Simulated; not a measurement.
## Band-structure calculation, with input and output: W$_{2}$N$_{3}$

System: W$_{2}$N$_{3}$ (Cm, 10 atoms in the cell).
Method: DFT PBEsol, scalar-relativistic, plane waves, PAW, no spin polarisation.

The structure derives from a Materials Project entry.

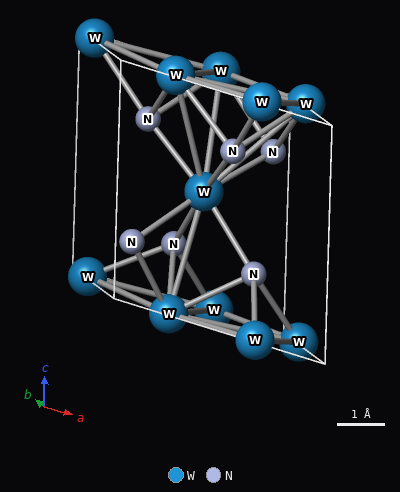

Figure 1. The structure (ball-and-stick view of the cell of the calculation, seen slightly off an axis). An atom can appear more than once, as a periodic image. Near neighbours in the periodic cell (some may lie outside the picture): W has 6 N at 2.08 to 2.10 Å and 7 W at 2.84 to 2.96 Å; W has 6 N at 2.05 to 2.08 Å and 8 W at 2.72 to 2.91 Å; W has 6 N at 1.98 to 2.10 Å and 4 W at 2.72 to 2.96 Å; N has 4 W at 1.98 to 2.10 Å.

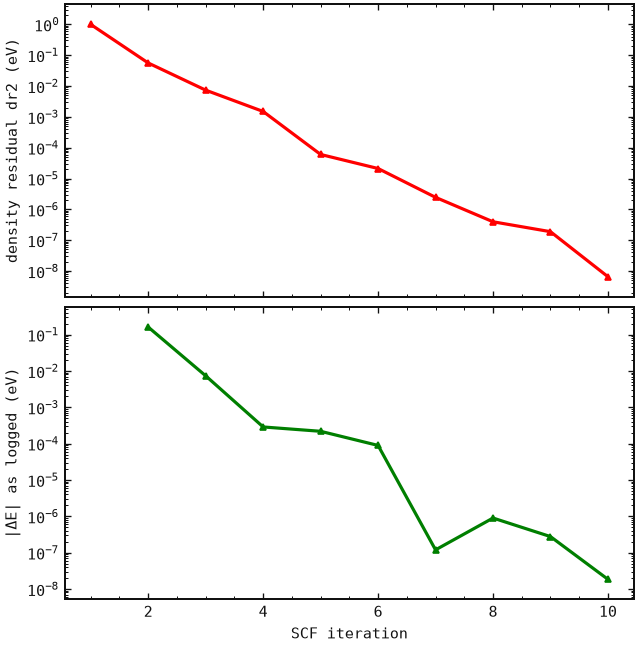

Figure 2. Convergence of the self-consistent field: density residual dr2 and size of the energy change against the SCF iteration. The residual falls at every step.

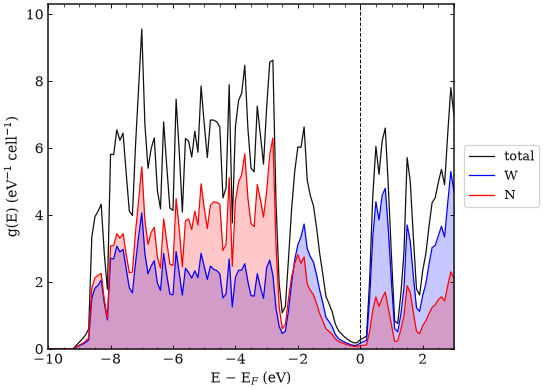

Figure 3. Density of states (projected on Löwdin-orthogonalised atomic shells), with energies from the Fermi level.

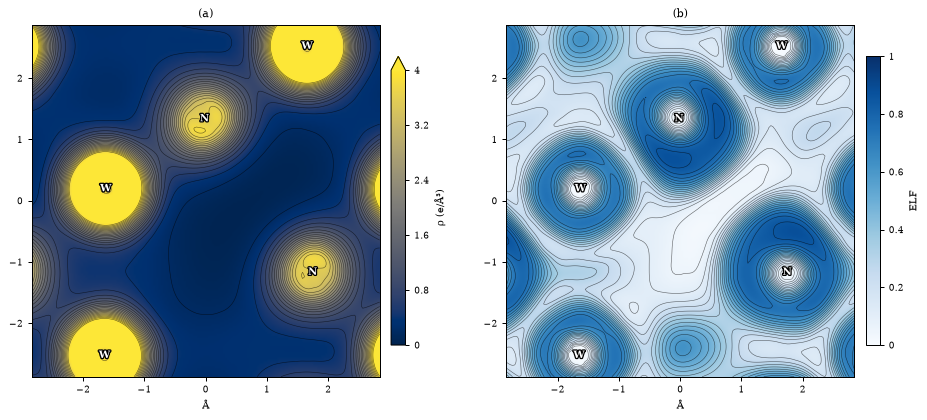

Figure 4. (a) valence charge density (pseudo); (b) ELF on the (010) plane of the conventional cell. The section cuts through W and N sites. W–N (1.98 Å): ρ is about 1 e/Å³ halfway; the ELF peaks at about 0.80 in the valence shell of N, 0.6 Å from its nucleus, and drops to about 0.25 between the two atoms; a polar contact without a shared pair, in a metal. W–W (2.72 Å): the density is about 0.43 e/Å³ at the midpoint; the ELF is about 0.30 at the midpoint (no localised pair between them). W–N (2.05 Å): the density is about 0.85 e/Å³ at the midpoint; the ELF is about 0.25 at the midpoint; no shared pair; the contact is polar. Away from the nuclei the density in this plane falls to 0.05 e/Å³ at its lowest. The ELF has a maximum of about 0.60 in the space between the atoms. The strong features right at W lie inside the PAW spheres (semicore, d or f shells) and say nothing about bonding. In a PAW calculation such maps are meaningful between the atoms, not at the nuclei.

The input and output of the run follow.

**The input**
```yaml
crystal:
  lattice:
    - [2.4890464626, -4.282914943, 0.0008894918]
    - [2.4890464626, 4.282914943, 0.0008894918]
    - [-1.6743752818, 0.0, 5.0448784092]
  atoms:
    - { symbol: W, position: [0.0058626753, 0.6691603393, 0.0083405952] }
    - { symbol: W, position: [0.3231374555, 0.3231374555, 0.9840069431] }
    - { symbol: W, position: [0.6691603393, 0.0058626753, 0.0083405952] }
    - { symbol: W, position: [0.5083600197, 0.5083600197, 0.5231040772] }
    - { symbol: "N", position: [0.9082678701, 0.9082678701, 0.7494858579] }
    - { symbol: "N", position: [0.2523386237, 0.5883776503, 0.7471516885] }
    - { symbol: "N", position: [0.5883776503, 0.2523386237, 0.7471516885] }
    - { symbol: "N", position: [0.419589697, 0.7361734632, 0.2507439143] }
    - { symbol: "N", position: [0.0960692058, 0.0960692058, 0.2529307058] }
    - { symbol: "N", position: [0.7361734632, 0.419589697, 0.2507439143] }
basis:
  ecutwfc: 420
kpoints:
  mp_grid: { grid: [8, 8, 8] }
  band_path:
    path:
      - [[0.0, 0.0, 0.0], [-0.5, 0.5, 0.0], [-0.5, 0.5, 0.5], [0.0, 0.0, 0.5], [0.0, 0.0, 0.0]]
      - [[-0.5, 0.0, 0.5], [0.0, 0.0, 0.0], [-0.5, 0.0, 0.0]]
    npoints: 14
hamiltonian:
  xc: pbesol
scf:
  occupations: { method: gaussian, width: 0.1 }
  n_extra_bands: 25
output:
  forces: true
  stress: true
  eigenvalues: true
  populations: true
  dos: { projected: true, de: 0.02, nscf_kmesh: { grid: [12, 12, 12] } }
  bader: true
  write_density: true
  write_potential: true
  elf: true
  volumetric_format: npy
```

Command:
```bash
dft run input.yaml --threads 2 --pin off --max-ram 5120MiB --backend cpu --events-out ev --progress --plain --runs-dir out
```

**Log**
```
scf.n_extra_bands = 25 over 43 filled bands (N_el = 86.0): the run solves 68 bands
Engine: dft, aarch64-unknown-linux-gnu
Pseudopotentials: kind: paw
Pseudopotential: W, paw, valence charge 14, recommended cutoff 420 eV (normal), W.paw
Pseudopotential: N, paw, valence charge 5, recommended cutoff 420 eV (normal), N.paw
Functional definition: PBEsol
  exchange = pbesol_x
  correlation = pbesol_c
Crystal: 10 atoms, lattice volume = 107.573 Å³
Basis set: ecut = 420 eV, 2095 PW (Γ), exchange–correlation on 72×72×72 points (8 copies of the dense FFT grid, shifted against one another)
Bands: 68, of which v1, the nominal top of the filled ones, is band 43 counted from 1 (42 counted from 0)
Symmetry: 2 space group operations
Space group: Cm (ITA 8), of the structure as read, at distance tolerance 4.8e-5 Å
k-points: 150 of 512 (time reversal used)
Non-local potential: W, projectors of the file, l = 0: 3, l = 1: 2, l = 2: 2, l = 3: 1
Non-local potential: N, projectors of the file, l = 0: 2, l = 1: 2, l = 2: 1
PAW form: soft (Blöchl's): semilocal exchange-correlation on the pseudo side does not see the compensation charge
PAW frozen core: W, regenerated for the run's functional, and the local potential with it (the file was generated under x = pbe(κ = 0.804, μ = 0.2195149727645171), c = pbe(β = 0.06672455060314922))
PAW frozen core: N, regenerated for the run's functional, and the local potential with it (the file was generated under x = pbe(κ = 0.804, μ = 0.2195149727645171), c = pbe(β = 0.06672455060314922))
PAW one-centre angular grid: W, 590 points (default); XC on 64 Gauss nodes
PAW one-centre angular grid: N, 110 points (default); XC on 64 Gauss nodes
Initial density: superposition of atomic densities (neutral atoms: chi_scale 0, normalization atom), corrected by the library's trained network
Initial wavefunctions: pseudopotential atomic-orbital guess
Functional: x = pbesol(κ = 0.804, μ = 0.12345679012345678), c = pbesol(β = 0.046)
SCF iter   1: F=—  HF=-43303.349285 eV  |F-HF|=—  |Δ(HF+E_count)|=         —  Δρ=2.40e-2  dr2=9.87e-1  ethr=1.77e-3  ⟨swp⟩=6.3  Hψ=44258  notcnv=0  defer=880
preconditioner: auto → Resta (q_TF=auto, 2.628 Å⁻¹)  ε∞=5.0  [insulator: Δε(μ)=0.154 eV  Ē_g=13.221 eV  σ=0.100 eV  W_gap=0.66  n_scr=32 (ndim 8)  ℏωp=26.3 eV  f_vac=0.024  D(μ)=0.17/eV (n_scr^D=0)  ε∞_Penn≈5.0]
SCF iter   2: F=—  HF=-43303.187950 eV  |F-HF|=—  |Δ(HF+E_count)|=   1.61e-1  Δρ=7.43e-3  dr2=5.56e-2  ethr=1.15e-3  ⟨swp⟩=2.0  Hψ=12874  notcnv=0  defer=2718
SCF iter   3: F=—  HF=-43303.180621 eV  |F-HF|=—  |Δ(HF+E_count)|=   7.33e-3  Δρ=3.74e-3  dr2=7.32e-3  ethr=6.46e-5  ⟨swp⟩=2.0  Hψ=10507  notcnv=0  defer=2718
SCF iter   4: F=—  HF=-43303.180907 eV  |F-HF|=—  |Δ(HF+E_count)|=   2.87e-4  Δρ=9.78e-4  dr2=1.49e-3  ethr=8.52e-6  ⟨swp⟩=2.2  Hψ=13487  notcnv=0  defer=2718
SCF iter   5: F=—  HF=-43303.180689 eV  |F-HF|=—  |Δ(HF+E_count)|=   2.18e-4  Δρ=2.40e-4  dr2=6.02e-5  ethr=1.73e-6  ⟨swp⟩=2.0  Hψ=10603  notcnv=0  defer=2718
SCF iter   6: F=—  HF=-43303.180778 eV  |F-HF|=—  |Δ(HF+E_count)|=   8.90e-5  Δρ=1.11e-4  dr2=2.11e-5  ethr=7.00e-8  ⟨swp⟩=2.0  Hψ=15339  notcnv=0  defer=2718
SCF iter   7: F=—  HF=-43303.180778 eV  |F-HF|=—  |Δ(HF+E_count)|=   1.19e-7  Δρ=3.85e-5  dr2=2.45e-6  ethr=2.46e-8  ⟨swp⟩=2.0  Hψ=10756  notcnv=0  defer=2718
SCF iter   8: F=—  HF=-43303.180779 eV  |F-HF|=—  |Δ(HF+E_count)|=   8.94e-7  Δρ=1.65e-5  dr2=3.96e-7  ethr=2.84e-9  ⟨swp⟩=2.0  Hψ=10691  notcnv=0  defer=2718
SCF iter   9: F=—  HF=-43303.180779 eV  |F-HF|=—  |Δ(HF+E_count)|=   2.76e-7  Δρ=1.14e-5  dr2=1.89e-7  ethr=1.16e-10  ⟨swp⟩=18.4  Hψ=83626  notcnv=0
SCF iter  10: F=-43303.180779 eV  HF=-43303.180779 eV  |F-HF|=3.26e-9  |Δ(HF+E_count)|=   1.84e-8  Δρ=2.55e-6  dr2=6.56e-9  ethr=1.16e-10  ⟨swp⟩=9.1  Hψ=53588  notcnv=0
SCF 1 converged in 10 iterations: F = -43303.180779 eV  dr2 = 6.56e-9
  greatest PAW one-centre occupation: 1.000 electrons in one spin orbital (limit 2), on the W atom at site 3 (counted from 0), in its partial waves of l = 0
NSCF: frozen V_eff on 86 k-points
NSCF: frozen V_eff on 476 k-points
SCF converged after 10 iterations
Free energy (F): -43303.180779 eV
Harris-Foulkes:  -43303.180779 eV  (|F-HF|=3.26e-9)
Internal energy: -43303.179733 eV  (E = F + TS)
E sigma→0 (E₀):  -43303.180256 eV
Entropy (-TS):   -0.001046 eV (-0.105 meV/atom)
Fermi energy:    16.959432 eV
--- Per-component energies (eV) ---
  E_band       = -483.018983
  E_kinetic    = 2589.094981
  E_local      = -4791.291903  (includes V_loc(G=0)·N_el)
  E_nonlocal   = 280.264998
  E_hartree    = 1736.186718
  E_xc         = -1420.063257
  E_vxc        = -1412.989991  (∫ρ·V_xc dr)
  E_paw        = -34476.370955  (= ΣΔE_a)
  E_vpaw       = -620.472096  (= ΣTr[D̂ρ^β])
  E_aug_tail   = 0.000359  (compensation charges beyond the density's cutoff)
  E_ewald      = -7222.056435
  E_core_change = 1.055762  (= ΣΔE_core)
  E_smearing   = -0.001046  (= −TS)
  E_closure    = 0.000000  (closes the sum)
  Σ components = -43303.180779   (vs F -43303.180779, Δ=0.00e0)
--- Forces (eV/Å), atoms counted from 1 ---
  atom   1  W      0.00006560    -0.00038785     0.00017923
  atom   2  W     -0.00021885    -0.00000000    -0.00009845
  atom   3  W      0.00006560     0.00038785     0.00017923
  atom   4  W      0.00020079     0.00000000    -0.00012405
  atom   5  N      0.00065154     0.00000000    -0.00020740
  atom   6  N      0.00000153     0.00002055    -0.00005597
  atom   7  N      0.00000153    -0.00002055    -0.00005597
  atom   8  N     -0.00016719    -0.00006554     0.00026277
  atom   9  N     -0.00043653    -0.00000000    -0.00039133
  atom  10  N     -0.00016719     0.00006554     0.00026277
  max |Σ_I F_I| component: 4.92e-5 eV/Å
--- Stress (GPa, compression-positive) ---
       -0.000059       0.000000       0.001799
        0.000000      -0.002462      -0.000000
        0.001799      -0.000000      -0.001169
  P = ⅓ Tr σ = -0.0012 GPa (-0.012 kbar)
--- Band table (eV; the first three rows and the last of 150) ---
  k-point 0: bands = ["-58.9978", "-58.0167", "-57.9478", "-57.8974", "-23.5739", "-23.2094", "-23.1943", "-22.6469", "-22.6195", "-22.5293", "-22.5087", "-22.3274", "-22.1936", "-22.1723", "-21.9086", "-21.8861", "-0.9530", "1.3377", "1.4442", "2.1627", "2.2409", "2.5334", "7.8068", "8.8229", "9.1927", "9.3652", "10.1712", "10.3536", "11.1471", "11.3540", "11.3700", "11.9739", "12.0689", "12.2604", "12.2989", "13.4332", "13.5275", "13.7446", "14.0780", "14.9867", "15.7601", "15.7976", "16.0086", "17.5288", "17.8356", "18.3996", "18.5770", "19.3121", "19.4656", "19.5193", "19.7693", "19.9016", "21.2734", "21.5886", "21.6281", "22.1494", "22.4974", "22.7028", "22.9805", "24.3250", "24.4995", "26.4216", "27.9187", "27.9637", "28.6505", "28.7443", "29.1037", "29.5361"]
  k-point 1: bands = ["-58.9977", "-58.0168", "-57.9478", "-57.8975", "-23.5609", "-23.2108", "-23.1928", "-22.6450", "-22.6211", "-22.5295", "-22.5100", "-22.3417", "-22.1937", "-22.1722", "-21.9085", "-21.8861", "-0.8762", "1.3566", "1.4186", "2.1773", "2.2313", "2.3659", "8.0098", "8.7386", "9.2058", "9.5910", "10.2500", "10.2894", "10.8731", "11.0183", "11.5410", "11.9752", "12.2134", "12.4206", "12.4396", "13.3453", "13.4860", "13.7712", "14.0703", "14.4448", "15.7805", "15.8944", "16.3005", "17.5190", "17.7625", "18.4152", "18.5730", "19.2663", "19.3408", "19.3948", "19.9048", "19.9691", "21.3535", "21.5492", "21.6283", "22.2474", "22.4865", "22.7375", "22.9381", "24.3799", "24.4217", "26.1917", "27.9676", "28.3202", "28.8004", "28.8223", "29.1325", "29.5072"]
  k-point 2: bands = ["-58.9975", "-58.0169", "-57.9478", "-57.8976", "-23.5278", "-23.2147", "-23.1892", "-22.6406", "-22.6248", "-22.5302", "-22.5136", "-22.3768", "-22.1943", "-22.1720", "-21.9080", "-21.8861", "-0.6634", "1.3610", "1.4046", "1.9519", "2.2059", "2.2135", "8.4171", "8.8085", "9.2163", "9.9676", "10.0589", "10.3799", "10.5936", "10.7492", "11.6855", "11.9295", "12.2378", "12.5122", "12.9118", "13.1496", "13.4379", "13.5719", "13.8031", "14.0534", "15.7733", "15.9019", "16.8406", "17.5457", "17.5459", "18.4084", "18.5633", "19.0419", "19.1655", "19.1918", "20.1280", "20.1535", "21.3683", "21.6436", "21.6956", "22.3929", "22.4412", "22.8195", "22.8314", "24.2930", "24.4736", "25.9690", "27.9781", "28.5434", "28.9076", "28.9630", "29.4826", "29.6528"]
  k-point 149: bands = ["-58.9973", "-57.9858", "-57.9668", "-57.9103", "-23.4861", "-23.2273", "-23.1892", "-22.8475", "-22.4862", "-22.4709", "-22.3495", "-22.2714", "-22.1924", "-22.0981", "-22.0942", "-22.0788", "0.7174", "0.8963", "1.2306", "1.3799", "1.9173", "1.9829", "8.5221", "9.2973", "9.9192", "9.9699", "10.1153", "10.4209", "10.8788", "11.1069", "11.3529", "11.7616", "11.7847", "11.8904", "11.9921", "13.3436", "13.4476", "13.6980", "14.0034", "14.0669", "14.9866", "15.1651", "15.3654", "17.9536", "18.1976", "18.5079", "19.4867", "19.8943", "20.1964", "20.2813", "20.3554", "20.4630", "20.7339", "20.9231", "21.6727", "21.8818", "22.1419", "22.6826", "23.2228", "23.9523", "25.8630", "26.5143", "26.8371", "27.1627", "27.8350", "27.8365", "29.7227", "29.9075"]
--- Löwdin populations: 10 sites ---
  site symbol       q [e]
     0      W     13.0305
     1      W     13.0629
     2      W     13.0305
     3      W     12.6564
     4      N      5.5948
     5      N      5.5999
     6      N      5.5999
     7      N      5.6545
     8      N      5.6622
     9      N      5.6545
  spilling = 0.005279 (of n_electrons = 86.000000)
--- Bader charges: 10 sites ---
  site symbol  charge [e]  shift [e]
     0      W      1.8175     0.0014
     1      W      1.7719     0.0007
     2      W      1.8175     0.0014
     3      W      2.4181     0.0010
     4      N     -1.3119     0.0002
     5      N     -1.2996     0.0003
     6      N     -1.2996     0.0003
     7      N     -1.3043     0.0006
     8      N     -1.3052     0.0008
     9      N     -1.3043     0.0006
  estimated error of the sums over rays = 7.8e-4 e
```

**File bader_charges.tsv**
```
# site	symbol	x_ang	y_ang	z_ang	partial_charge_e	electrons	volume_ang3	relative_density_drop	shared_charge_e	partial_wave_shift_e
# quadrature_error_electrons = 7.8e-4
0	W	1.6662	2.8408	0.0427	1.81748	72.18252	10.82	-	1.81748	0.00136
1	W	-0.0390	0.0000	4.9648	1.77186	72.22814	10.28	-	1.77186	0.00071
2	W	1.6662	-2.8408	0.0427	1.81748	72.18252	10.82	-	1.81748	0.00136
3	W	1.6548	0.0000	2.6399	2.41805	71.58195	10.15	-	2.41805	0.00097
4	N	3.2665	0.0000	3.7827	-1.31191	8.31191	10.72	-	-1.31191	0.00015
5	N	0.8416	1.4392	3.7700	-1.29958	8.29958	10.85	-	-1.29958	0.00027
6	N	0.8416	-1.4392	3.7700	-1.29956	8.29956	10.85	-	-1.29956	0.00027
7	N	2.4569	1.3559	1.2660	-1.30431	8.30431	11.00	-	-1.30431	0.00065
8	N	0.0547	0.0000	1.2762	-1.30524	8.30524	11.09	-	-1.30524	0.00076
9	N	2.4569	-1.3559	1.2660	-1.30427	8.30427	11.00	-	-1.30427	0.00065
```

**File populations.tsv**
```
# site	symbol	l	j	q
# orbitals = lowdin
# n_electrons = 86.000000
# spilling = 0.005279
0	W	0_5S	-	1.962552
0	W	0_6S	-	0.522804
0	W	1_5P	-	5.987272
0	W	2_5D	-	4.557869
1	W	0_5S	-	1.958270
1	W	0_6S	-	0.519586
1	W	1_5P	-	5.987724
1	W	2_5D	-	4.597352
2	W	0_5S	-	1.962552
2	W	0_6S	-	0.522804
2	W	1_5P	-	5.987272
2	W	2_5D	-	4.557869
3	W	0_5S	-	1.961054
3	W	0_6S	-	0.537199
3	W	1_5P	-	5.982716
3	W	2_5D	-	4.175413
4	N	0_2S	-	1.548566
4	N	1_2P	-	4.046234
5	N	0_2S	-	1.563483
5	N	1_2P	-	4.036437
6	N	0_2S	-	1.563483
6	N	1_2P	-	4.036437
7	N	0_2S	-	1.561907
7	N	1_2P	-	4.092552
8	N	0_2S	-	1.568110
8	N	1_2P	-	4.094065
9	N	0_2S	-	1.561907
9	N	1_2P	-	4.092552
```

**Results in brief**

- outcome: converged
- space group (tolerance 0.01 Å): Cm (8)
- electrons treated: 86
- free energy: −43303.1808 eV
- Fermi energy: 16.959 eV
- gap on the k-point mesh: none (metallic)
- pressure: 0.00 GPa
- largest force (length of the vector): 0.001 eV/Å
- hardware: 2 threads of Arm Neoverse V2, 24 GiB of memory available, shared host
- wall time: 5.4 min (CPU time 11 min)
- peak memory: 1.9 GiB

Spin–orbit coupling is left out, which matters for W.
